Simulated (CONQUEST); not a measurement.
**Energy of TlInTe2 along an even scaling of the cell**

System: TlInTe2 (I4/mcm, 16 atoms in the cell).
Method: Kohn-Sham DFT of a periodic cell, PBEsol, PseudoDojo NC PBEsol, no spin polarisation (CONQUEST 1.3).

The 7 runs differ only in the geometry, by an even scaling of the cell at fixed fractional positions. The structure derives from an entry of the Crystallography Open Database.

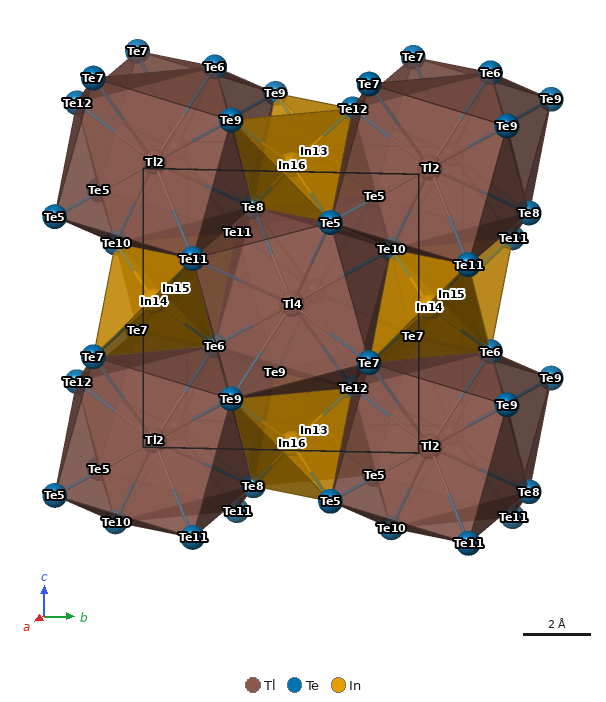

Figure 1. The structure of run 4 (polyhedral view of the cell of the calculation, seen slightly off an axis; polyhedra are completed across the faces of the cell; atoms are numbered from 1 in the order of the input). An atom can appear more than once, as a periodic image.

## Input of run 4
```
IO.Title TlInTe2
IO.Coordinates coords.dat
IO.FractionalAtomicCoords T
IO.Iprint 2
IO.Iprint_init 1
General.NumberOfSpecies 3
General.PseudopotentialType hamann
AtomMove.TypeOfRun static
AtomMove.FullStress T
Grid.PointsAlongX 72
Grid.PointsAlongY 80
Grid.PointsAlongZ 80
DM.SolutionMethod diagon
Diag.MPMesh T
Diag.GammaCentred T
Diag.MPMeshX 4
Diag.MPMeshY 3
Diag.MPMeshZ 3
Diag.kT 0.00183747
minE.SCTolerance 1e-6
SC.MaxIters 100
IO.AtomChargeOutput T
%block ChemicalSpeciesLabel
1 204.380 Tl
2 127.600 Te
3 114.820 In
%endblock
```

Command:
```bash
OMP_NUM_THREADS=1 Conquest
```

Lattice vectors (Å) and fractional positions of run 4:
```
   7.185500    0.000000    0.000000
   0.000000    8.478000    0.000000
   0.000000    0.000000    8.478000
Tl  0.250000  0.500000  0.500000
Tl  0.750000  0.000000  0.000000
Tl  0.250000  0.000000  0.000000
Tl  0.750000  0.500000  0.500000
Te  0.000000  0.680000  0.820000
Te  0.500000  0.180000  0.320000
Te  0.000000  0.820000  0.320000
Te  0.500000  0.320000  0.820000
Te  0.000000  0.320000  0.180000
Te  0.500000  0.820000  0.680000
Te  0.000000  0.180000  0.680000
Te  0.500000  0.680000  0.180000
In  0.250000  0.500000  0.000000
In  0.750000  0.000000  0.500000
In  0.250000  0.000000  0.500000
In  0.750000  0.500000  0.000000
```

Run 5 has the same physical settings and fractional positions; its lattice vectors (Å) are:
```
   7.233087    0.000000    0.000000
   0.000000    8.534147    0.000000
   0.000000    0.000000    8.534147
```

## Results, with one run withheld

```csv
run,volume per atom (Å³),"free energy per atom, from the lowest run given (meV)",pressure (GPa),gap on the mesh (eV)
1,30.343,22.55,3.49,0.46
2,30.988,10.87,2.31,0.52
3,31.634,3.56,1.30,0.57
4,32.279,0.00,0.50,0.61
5,32.925,?,?,?
6,33.570,3.16,−1.20,0.70
7,34.216,9.15,−1.77,0.74
```

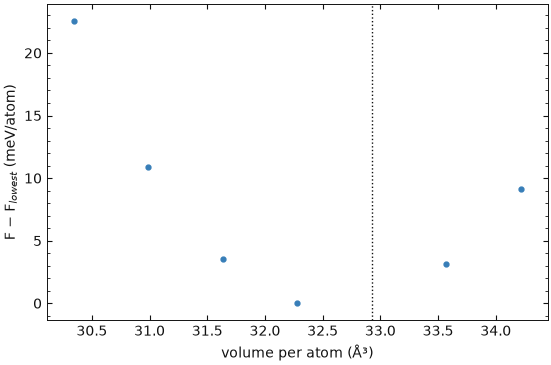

Figure 2. Free energy per atom of the runs given; the dotted line marks run 5.

Fit the runs given and predict run 5.

A cubic polynomial in V^(−2/3) (the Birch–Murnaghan form), fitted to the 6 runs given, misses them by at most 0.04 meV per atom. With x = V^(−2/3) − 0.09896 Å⁻², it reads F = 0.5376 + 1925.4 x + 9.9297e+05 x² + 7.6825e+05 x³ (meV per atom). At run 5 it gives 0.01 meV per atom, and the run itself gives −0.14. The slope of the fit gives a pressure −dF/dV of −0.40 GPa there, and the run prints −0.42 GPa. The fit has its minimum at 32.601 Å³ per atom, where V d²F/dV² gives 41.6 GPa. Cell shape and fractional positions are held, so this is the stiffness under even scaling; the relaxed bulk modulus wasn't computed. The gap on the mesh goes, without turning, from 0.46 eV in run 1 to 0.74 eV in run 7; run 5 has 0.66 eV. These are gaps of this functional on this mesh, which can miss the band edges; they aren't the measured gap.

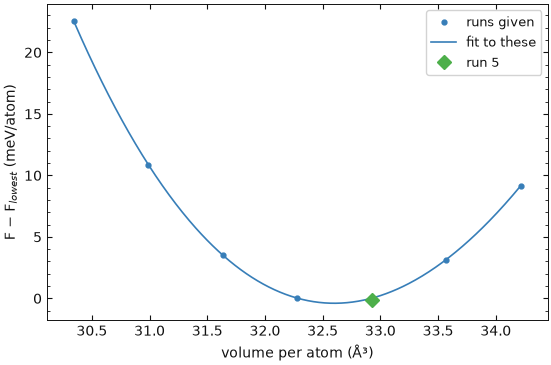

Figure 3. The fit and the withheld run.

## Some lines of the output (run 5)
```
[...]
          DFT Total Energy                 :     -1345.402637220952329 Ha
          Free Energy (E-TS)               :     -1345.407801546859901 Ha
          DFT Total Energy                 :     -1345.406313184397732 Ha
          Free Energy (E-TS)               :     -1345.407168538068618 Ha
          DFT Total Energy                 :     -1345.406939959189003 Ha
          Free Energy (E-TS)               :     -1345.407086182370676 Ha
          DFT Total Energy                 :     -1345.407072280360353 Ha
          Free Energy (E-TS)               :     -1345.407082270077353 Ha
          DFT Total Energy                 :     -1345.407077748291158 Ha
          Free Energy (E-TS)               :     -1345.407081732178995 Ha
          DFT Total Energy                 :     -1345.407077478906558 Ha
      | Free Energy as E-TS      =     -1345.407081732178995 Ha
      |* DFT total energy        =     -1345.407077478906558 Ha
    force: Average pressure:     -0.41777378 GPa
```

Notes: Spin–orbit coupling is left out, which matters for Tl. With a small basis of atomic orbitals these values can differ much from converged plane-wave results.

Cost: 7 timed runs behind this (PBEsol equation of state) took 3 to 3.7 min of wall time each (median 3.6 min), on one thread of AMD EPYC 7R43 (Zen 3). The hosts were shared with other jobs.
